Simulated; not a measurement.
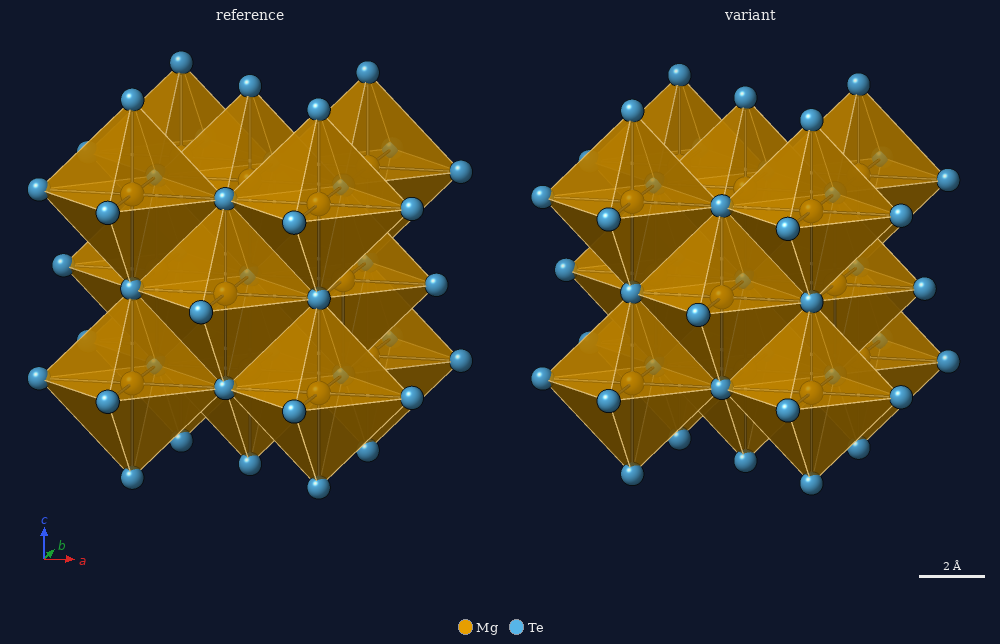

Left: a symmetric starting cell of MgTe. Right: the same structure after one change, at the same scale. The picture is a polyhedral view of the conventional cell (4 times the calculation's cell), seen slightly off an axis. Lengths and directions refer to the drawn axes.

Level of theory: DFT PBE, scalar-relativistic, plane waves, PAW. Settings: plane-wave cutoff 420 eV; k-point mesh 10 × 10 × 10; occupations gaussian; smearing width 0.05 eV; no spin polarisation.

What was changed?

Answer. All lengths are scaled by −3.9 % (volume −11.2 %), the atoms keeping their fractional coordinates. No relaxation follows. The starting cell wasn't computed here and needn't be at equilibrium, so the pressure needn't be due to the change alone.

And its effect?

Answer. The pressure is 8.2 GPa (not all of it need come from the change, since the unchanged cell can be under pressure at this level too). All forces vanish by symmetry. Near-neighbour distances before and after: Mg–Te 2.972 → 2.857 Å. The space group stays Fm-3m (No. 225).

The PBE single point behind this (2 atoms in its input) took 1.5 s (wall time) on one thread (processor not recorded). The program was a development build.
